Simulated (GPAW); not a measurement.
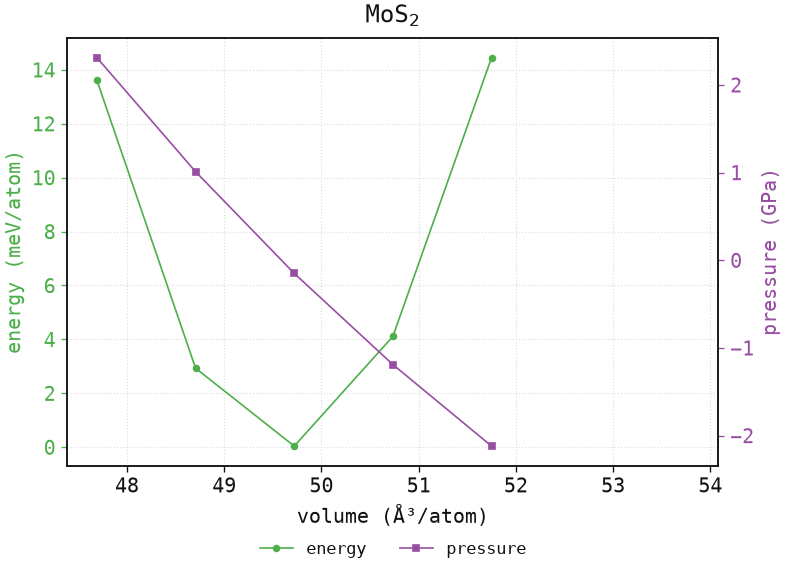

The plot gives the computed energy and pressure against volume for MoS₂, space group P-6m2 (No. 187).

Cell as given: a = 3.184 Å, b = 3.184 Å, c = 17.335 Å, α = 90.00°, β = 90.00°, γ = 120.00°; 3 atoms.

Method: PAW DFT in plane waves, on a grid or in atomic orbitals, no spin polarisation; energies at scaled volumes of the given cell, shape and fractions fixed, counted from the fit's minimum, third-order Birch-Murnaghan fit (GPAW 26.7.0). Level: PBEsol.

k mesh 10×10×2; occupations Fermi–Dirac; smearing width 0.05 eV; potentials PAW data sets made by gpaw setup for the functional; wave cutoff 600 eV; program settings basis pw.

The points at volume 52.76 Å³/atom and 53.78 Å³/atom are left out of the plot. What values does the calculation give there?

```tsv
volume (Å³/atom)	energy (meV/atom)	pressure (GPa)
52.76	30.37	-2.96
53.78	51.31	-3.71
```

Limits of the calculation: the atomic fractions, and in a volume scan the shape, are frozen while scaling, which makes layered, chain and framework solids too stiff.

The PBEsol equation of state behind this (3 atoms in its input) took 2.2 min of wall time on 4 MPI ranks of Arm Neoverse V1. The host was shared with other jobs.
